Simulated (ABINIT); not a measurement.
TiO$_{2}$: band-structure run (part 1 of 4)

System: TiO$_{2}$ (9 atoms in the cell).
Method: Kohn-Sham DFT of a periodic cell, LDA, JTH PAW LDA v2.0, no spin polarisation (ABINIT 10.8.3).

The structure derives from a Materials Project entry.

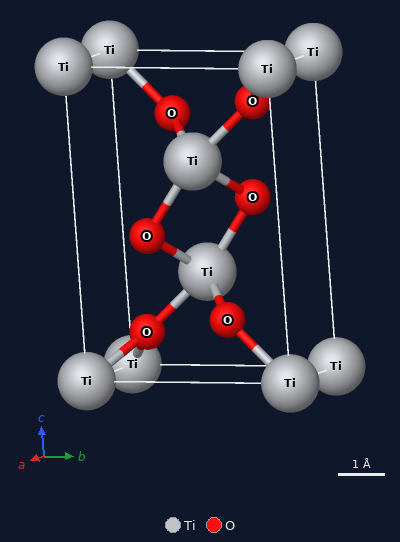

**Figure 1.** The input geometry (ball-and-stick view of the cell of the calculation, seen slightly off an axis). An atom can appear more than once, as a periodic image.

### Input file
```
# Datasets: ground state, then fixed potential
ndtset 2

# Pseudopotentials
pp_dirpath "./"
pseudos "Ti.LDA_PW-JTH.xml, O.LDA_PW-JTH.xml"

# Structure
acell 2.9682645463 4.7076067595 7.2412145089 Angstrom
rprim
     1.0000000000     0.0000000000     0.0000000000
     0.0000442015     0.9999999990     0.0000000000
     0.2048785627     0.0334686207     0.9782150203
ntypat 2
znucl 22 8
natom 9
typat 1 1 1 2 2 2 2 2 2
xred
     0.0033718700     0.0003888100     0.0007031900
     0.3446402100     0.4802596500     0.3169598700
     0.6617081400     0.5204743600     0.6844963600
     0.4400381600     0.1854376900     0.1285388000
     0.7779263400     0.2977287500     0.4518780700
     0.1012362400     0.3089534200     0.8062432200
     0.9064972100     0.6918369900     0.1951715700
     0.2294071500     0.7030072800     0.5495147300
     0.5680256700     0.8153000600     0.8728271800
chkprim 0
chksymtnons 0
tolsym 1.0e-6

# Plane-wave basis
ecut 23.0
pawecutdg 45.0

# Exchange and correlation
ixc 7

# Bands and occupations
occopt 3
tsmear 0.05 eV

# SCF cycle
nstep 100

# Output
iomode 3
prtwf 0
prteig 0
prtebands 0
prtden1 1

# Dataset 1
kptopt1 1
ngkpt1 6 4 3
nshiftk1 1
shiftk1 0.0 0.0 0.0
nband1 44
tolvrs1 1.0e-9

# Dataset 2: bands along X-G-Y
iscf2 -2
getden2 1
nband2 50
nbdbuf2 4
tolwfr2 1.0e-11
kptopt2 -2
ndivsm2 5
prteig2 1
prtvol2 -3
kptbounds2
     0.0000000000     0.0000000000     0.5000000000
     0.0000000000     0.0000000000     0.0000000000
     0.0000000000     0.5000000000     0.0000000000
```

Run as:
```bash
abinit run.abi > log 2>&1
```

### What the program printed
```
.Version 10.8.3 of ABINIT
 DATASET    1 : space group P1 (#  1); Bravais aP (primitive triclinic)
================================================================================
 Values of the parameters that define the memory need for DATASET  1.
     intxc =       0    ionmov =       0      iscf =      17    lmnmax =      18
     lnmax =       6     mgfft =      60  mpssoang =       3    mqgrid =    4043
     natom =       9  nloc_mem =       2    nspden =       1   nspinor =       1
    nsppol =       1      nsym =       1    n1xccc =       1    ntypat =       2
    occopt =       3   xclevel =       1
       mpw =        3537          nfft =       64800          nkpt =          38
 PAW method is used; the additional fine FFT grid is defined by:
   mgfftf=        90    nfftf =    174960
================================================================================
================================================================================

 DATASET    2 : space group P1 (#  1); Bravais aP (primitive triclinic)
================================================================================
 Values of the parameters that define the memory need for DATASET  2.
     intxc =       0    ionmov =       0      iscf =      -2    lmnmax =      18
     lnmax =       6     mgfft =      60  mpssoang =       3    mqgrid =    4043
     natom =       9  nloc_mem =       2    nspden =       1   nspinor =       1
    nsppol =       1      nsym =       1    n1xccc =       1    ntypat =       2
    occopt =       3   xclevel =       1
       mpw =        3526          nfft =       64800          nkpt =          14
 PAW method is used; the additional fine FFT grid is defined by:
   mgfftf=        90    nfftf =    174960
================================================================================
================================================================================

--------------------------------------------------------------------------------
------------- Echo of variables that govern the present computation ------------
--------------------------------------------------------------------------------
 -outvars: echo values of preprocessed input variables --------
            acell      5.6092070617E+00  8.8960874839E+00  1.3683912241E+01 Bohr
              amu      4.78800000E+01  1.59994000E+01
          chkprim           0
      chksymtnons           0
             ecut      2.30000000E+01 Hartree
           getden1          0
           getden2          1
             iscf1         17
             iscf2         -2
              ixc           7
           jdtset        1    2
           kptopt1          1
           kptopt2         -2
         kptrlatt        6    0    0      0    4    0      0    0    3
          kptrlen1     3.36552424E+01
          kptrlen2     3.00000000E+01
            natom           9
            nband1         44
            nband2         50
           nbdbuf1          0
           nbdbuf2          4
           ndtset           2
           ndivsm1          0
           ndivsm2          5
            ngfft          27      40      60
          ngfftdg          36      54      90
             nkpt1         38
             nkpt2         14
            nstep         100
             nsym           1
           ntypat           2
           occopt           3
        pawecutdg      4.50000000E+01 Hartree
        prtebands           0
           prteig1          0
           prteig2          1
           prtvol1          0
           prtvol2         -3
            prtwf           0
            rprim      1.0000000000E+00  0.0000000000E+00  0.0000000000E+00
                       4.4201500000E-05  9.9999999900E-01  0.0000000000E+00
                       2.0487856270E-01  3.3468620700E-02  9.7821502030E-01
           shiftk1     0.00000000E+00  0.00000000E+00  0.00000000E+00
           shiftk2     5.00000000E-01  5.00000000E-01  5.00000000E-01
          spgroup           1
           tolsym      1.00000000E-06
           tolvrs1     1.00000000E-09
           tolvrs2     0.00000000E+00
           tolwfr1     0.00000000E+00
           tolwfr2     1.00000000E-11
           tsmear      1.83746611E-03 Hartree
            typat      1  1  1  2  2  2  2  2  2
           useylm           1
           xangst      1.1051914402E-02  2.0007851131E-03  4.9810216112E-03
                       1.4933152847E+00  2.3376898941E+00  2.2451740815E+00
                       2.9797311192E+00  2.6160786753E+00  4.8486058703E+00
                       1.4968845146E+00  9.0411954519E-01  9.1050006495E-01
                       2.9795457040E+00  1.5111040892E+00  3.2008624018E+00
                       1.4966781782E+00  1.6498270423E+00  5.7109954674E+00
                       2.9804181016E+00  3.3041969930E+00  1.3824909456E+00
                       1.4963307537E+00  3.4426586171E+00  3.8924682458E+00
                       2.9811199964E+00  4.0496447583E+00  6.1826406041E+00
            xcart      2.0885091387E-02  3.7809359006E-03  9.4127666724E-03
                       2.8219569077E+00  4.4175936672E+00  4.2427641190E+00
                       5.6308757441E+00  4.9436722201E+00  9.1625371873E+00
                       2.8287017747E+00  1.7085383255E+00  1.7205957604E+00
                       5.6305253601E+00  2.8555728763E+00  6.0487533060E+00
                       2.8283118554E+00  3.1177212651E+00  1.0792217340E+01
                       5.6321739527E+00  6.2440273828E+00  2.6125292588E+00
                       2.8276553182E+00  6.5056819314E+00  7.3556989384E+00
                       5.6335003417E+00  7.6527195003E+00  1.1683497477E+01
             xred      3.3718700000E-03  3.8881000000E-04  7.0319000000E-04
                       3.4464021000E-01  4.8025965000E-01  3.1695987000E-01
                       6.6170814000E-01  5.2047436000E-01  6.8449636000E-01
                       4.4003816000E-01  1.8543769000E-01  1.2853880000E-01
                       7.7792634000E-01  2.9772875000E-01  4.5187807000E-01
                       1.0123624000E-01  3.0895342000E-01  8.0624322000E-01
                       9.0649721000E-01  6.9183699000E-01  1.9517157000E-01
                       2.2940715000E-01  7.0300728000E-01  5.4951473000E-01
                       5.6802567000E-01  8.1530006000E-01  8.7282718000E-01
            znucl       22.00000    8.00000

================================================================================

 chkinp: Checking input parameters for consistency, jdtset=   1.

 chkinp: Checking input parameters for consistency, jdtset=   2.

================================================================================
== DATASET  1 ==================================================================

--- !DatasetInfo
iteration_state: {dtset: 1, }
dimensions: {natom: 9, nkpt: 38, mband: 44, nsppol: 1, nspinor: 1, nspden: 1, mpw: 3537, }
cutoff_energies: {ecut:  23.0, pawecutdg:  45.0, }
electrons: {nelect:   7.20000000E+01, charge:   0.00000000E+00, occopt:   3.00000000E+00, tsmear:   1.83746611E-03, }
meta: {optdriver: 0, ionmov: 0, optcell: 0, iscf: 17, paral_kgb: 0, }
...

 Exchange-correlation functional for the present dataset will be:
  LDA: Perdew-Wang 92 LSD fit to Ceperley-Alder data - ixc=7
  J.P.Perdew and Y.Wang, PRB 45, 13244 (1992)

 Real(R)+Recip(G) space primitive vectors, cartesian coordinates (Bohr,Bohr^-1):
 R(1)=  5.6092071  0.0000000  0.0000000  G(1)=  0.1782783 -0.0000079 -0.0373386
 R(2)=  0.0003932  8.8960875  0.0000000  G(2)=  0.0000000  0.1124090 -0.0038460
 R(3)=  2.8035403  0.4579817 13.3858085  G(3)=  0.0000000  0.0000000  0.0747060
 Unit cell volume ucvol=  6.6795180E+02 bohr^3
 Angles (23,13,12)=  8.80815119E+01  7.81776097E+01  8.99974674E+01 degrees

 Coarse grid specifications (used for wave-functions):

 getcut: wavevector=  0.0000  0.0000  0.0000  ngfft=  27  40  60
         ecut(hartree)=     23.000   => boxcut(ratio)=   2.03296

 Fine grid specifications (used for densities):

 getcut: wavevector=  0.0000  0.0000  0.0000  ngfft=  36  54  90
         ecut(hartree)=     45.000   => boxcut(ratio)=   2.01022

--- Pseudopotential description ------------------------------------------------
- pspini: atom type   1  psp file is ./Ti.LDA_PW-JTH.xml
 Pseudopotential format is: paw10
 basis_size (lnmax)=  6 (lmn_size= 18), orbitals=   0   0   1   1   2   2
 Spheres core radius: rc_sph= 2.30802695
 Shapefunction is BESSEL type: shapef(r,l)=aa(1,l)*jl(q(1,l)*r)+aa(2,l)*jl(q(2,l)*r)
 Radius for shape functions =  2.01037111
 Compensation charge density is not taken into account in XC energy/potential

- pspini: atom type   2  psp file is ./O.LDA_PW-JTH.xml
 Pseudopotential format is: paw10
 basis_size (lnmax)=  4 (lmn_size=  8), orbitals=   0   0   1   1
 Spheres core radius: rc_sph= 1.41465230
 Shapefunction is SIN type: shapef(r)=[sin(pi*r/rshp)/(pi*r/rshp)]**2
 Radius for shape functions =  1.20231231
 Compensation charge density is not taken into account in XC energy/potential

   7.33553087E+03                                ecore*ucvol(ha*bohr**3)
--------------------------------------------------------------------------------

================================================================================

--- !BeginCycle
iteration_state: {dtset: 1, }
solver: {iscf: 17, nstep: 100, nline: 4, wfoptalg: 10, }
tolerances: {tolvrs: 1.00E-09, }
...

     iter   Etot(hartree)      deltaE(h)  residm     nres2
 ETOT  1  -264.60269218668    -2.646E+02 1.157E+01 1.236E+01
 ETOT  2  -274.30882021034    -9.706E+00 1.883E-01 2.556E+02
 ETOT  3  -274.21463943487     9.418E-02 1.400E-01 2.222E+02
 ETOT  4  -273.88538303158     3.293E-01 5.288E-02 1.050E+02
 ETOT  5  -273.61075187831     2.746E-01 4.716E-02 7.154E+00
 ETOT  6  -273.61981760097    -9.066E-03 1.805E-02 2.489E+00
 ETOT  7  -273.61761398293     2.204E-03 1.750E-02 1.656E-01
 ETOT  8  -273.61743705595     1.769E-04 4.113E-03 7.271E-02
 ETOT  9  -273.61767874917    -2.417E-04 5.060E-03 2.632E-01
 ETOT 10  -273.61726142390     4.173E-04 4.615E-03 7.351E-03
 ETOT 11  -273.61729904867    -3.762E-05 1.080E-03 1.121E-02
 ETOT 12  -273.61726675733     3.229E-05 9.780E-04 8.159E-04
 ETOT 13  -273.61726944515    -2.688E-06 6.153E-04 4.364E-04
 ETOT 14  -273.61726880147     6.437E-07 6.724E-04 6.502E-05
 ETOT 15  -273.61726872313     7.834E-08 3.718E-04 1.738E-05
 ETOT 16  -273.61726869173     3.140E-08 2.520E-04 6.383E-06
 ETOT 17  -273.61726867405     1.768E-08 1.399E-04 1.256E-06
 ETOT 18  -273.61726867253     1.518E-09 1.590E-04 5.544E-07
 ETOT 19  -273.61726867070     1.836E-09 7.783E-05 1.070E-07
 ETOT 20  -273.61726867041     2.879E-10 8.831E-05 3.508E-08
 ETOT 21  -273.61726867033     8.049E-11 6.838E-05 1.031E-08
 ETOT 22  -273.61726867031     1.967E-11 5.548E-05 7.516E-09
 ETOT 23  -273.61726867028     2.331E-11 1.548E-04 1.322E-09
 ETOT 24  -273.61726867028     4.832E-12 7.579E-05 9.821E-10

 At SCF step   24       nres2   =  9.82E-10 < tolvrs=  1.00E-09 =>converged.

 Cartesian components of stress tensor (hartree/bohr^3)
  sigma(1 1)=  3.43154424E-04  sigma(3 2)=  8.56384210E-06
  sigma(2 2)=  2.36002719E-04  sigma(3 1)= -2.13788918E-07
  sigma(3 3)=  2.80136338E-04  sigma(2 1)=  6.01901450E-07

--- !ResultsGS
iteration_state: {dtset: 1, }
comment   : Summary of ground state results
lattice_vectors:
- [  5.6092071,   0.0000000,   0.0000000, ]
- [  0.0003932,   8.8960875,   0.0000000, ]
- [  2.8035403,   0.4579817,  13.3858085, ]
lattice_lengths: [   5.60921,    8.89609,   13.68391, ]
lattice_angles: [ 88.082,  78.178,  89.997, ] # degrees, (23, 13, 12)
lattice_volume:   6.6795180E+02
convergence: {deltae:  4.832E-12, res2:  9.821E-10, residm:  7.579E-05, diffor: null, }
etotal    :  -2.73617269E+02
entropy   :   0.00000000E+00
fermie    :   1.69856230E-01
cartesian_stress_tensor: # hartree/bohr^3
- [  3.43154424E-04,   6.01901450E-07,  -2.13788918E-07, ]
- [  6.01901450E-07,   2.36002719E-04,   8.56384210E-06, ]
- [ -2.13788918E-07,   8.56384210E-06,   2.80136338E-04, ]
pressure_GPa:  -8.4271E+00
xred      :
- [  3.3719E-03,   3.8881E-04,   7.0319E-04, Ti]
- [  3.4464E-01,   4.8026E-01,   3.1696E-01, Ti]
- [  6.6171E-01,   5.2047E-01,   6.8450E-01, Ti]
- [  4.4004E-01,   1.8544E-01,   1.2854E-01,  O]
- [  7.7793E-01,   2.9773E-01,   4.5188E-01,  O]
- [  1.0124E-01,   3.0895E-01,   8.0624E-01,  O]
- [  9.0650E-01,   6.9184E-01,   1.9517E-01,  O]
- [  2.2941E-01,   7.0301E-01,   5.4951E-01,  O]
- [  5.6803E-01,   8.1530E-01,   8.7283E-01,  O]
cartesian_forces: # hartree/bohr
- [ -3.11640428E-05,  -3.11151396E-05,   3.24067710E-05, ]
- [  3.36110762E-05,  -6.42219788E-04,   3.68257869E-03, ]
- [  8.82387045E-06,   7.10475658E-04,  -3.76532136E-03, ]
- [ -4.26094104E-05,  -1.37246207E-03,  -1.36682978E-03, ]
- [  1.92918275E-04,   9.25108779E-03,  -1.71817122E-03, ]
- [ -6.65520898E-05,   1.10012913E-03,  -7.23955602E-04, ]
- [  3.53722789E-05,  -1.10862519E-03,   6.56548472E-04, ]
- [ -3.58819008E-05,  -9.26331399E-03,   1.81215611E-03, ]
- [ -9.45180563E-05,   1.35604361E-03,   1.39058792E-03, ]
force_length_stats: {min:   5.46767618E-05, max:   9.43897152E-03, mean:   3.66273782E-03, }
...

 Integrated electronic density in atomic spheres:
 ------------------------------------------------
 Atom  Sphere_radius  Integrated_density
    1        2.30803         10.35618345
    2        2.30803         10.38607115
    3        2.30803         10.38838357
    4        1.41465          4.56729488
    5        1.41465          4.55857189
    6        1.41465          4.55868610
    7        1.41465          4.55479610
    8        1.41465          4.54729352
    9        1.41465          4.56441879

================================================================================

 ----iterations are completed or convergence reached----

 Mean square residual over all n,k,spin=   14.132E-08; max=  75.787E-06
 reduced coordinates (array xred) for    9 atoms
       0.003371870000      0.000388810000      0.000703190000
       0.344640210000      0.480259650000      0.316959870000
       0.661708140000      0.520474360000      0.684496360000
       0.440038160000      0.185437690000      0.128538800000
       0.777926340000      0.297728750000      0.451878070000
       0.101236240000      0.308953420000      0.806243220000
       0.906497210000      0.691836990000      0.195171570000
       0.229407150000      0.703007280000      0.549514730000
       0.568025670000      0.815300060000      0.872827180000
 rms dE/dt=  2.7656E-02; max dE/dt=  8.2419E-02; dE/dt below (all hartree)
    1       0.000201658039      0.000288908892     -0.000452263777
    2      -0.000161679016      0.005725323832     -0.049214490955
    3      -0.000022642447     -0.006308363435      0.049931654917
    4       0.000265857476      0.012221653005      0.018924048616
    5      -0.001055266078     -0.082286468465      0.018101335314
    6       0.000400156922     -0.009774725129      0.009253380780
    7      -0.000171557967      0.009874506388     -0.008499962462
    8       0.000228121481      0.082419359348     -0.020034243007
    9       0.000557023819     -0.012051351731     -0.019090294254

 cartesian coordinates (angstrom) at end:
    1      0.01105191440223     0.00200078511314     0.00498102161118
    2      1.49331528471592     2.33768989414222     2.24517408146669
    3      2.97973111920667     2.61607867527166     4.84860587029611
    4      1.49688451460216     0.90411954519345     0.91050006495406
    5      2.97954570398115     1.51110408917448     3.20086240175196
    6      1.49667817819031     1.64982704233259     5.71099546735126
    7      2.98041810156617     3.30419699297479     1.38249094563031
    8      1.49633075367586     3.44265861712496     3.89246824583871
    9      2.98111999640427     4.04964475826976     6.18264060411073

 cartesian forces (hartree/bohr) at end:
    1     -0.00003116404279    -0.00003111513961     0.00003240677100
    2      0.00003361107616    -0.00064221978827     0.00368257868897
    3      0.00000882387045     0.00071047565763    -0.00376532135619
    4     -0.00004260941041    -0.00137246206830    -0.00136682978259
    5      0.00019291827459     0.00925108779227    -0.00171817121572
    6     -0.00006655208982     0.00110012912530    -0.00072395560225
    7      0.00003537227886    -0.00110862518958     0.00065654847188
    8     -0.00003588190075    -0.00926331399463     0.00181215610689
    9     -0.00009451805630     0.00135604360520     0.00139058791801
 frms,max,avg= 2.8366777E-03 9.2633140E-03  -4.787E-06 -1.359E-06  1.002E-05 h/b
```

Cost: the LDA band structure behind this (9 atoms in its input) took 11 min of wall time on one thread of Arm Neoverse V1. The host was shared with other jobs, which can slow a run.
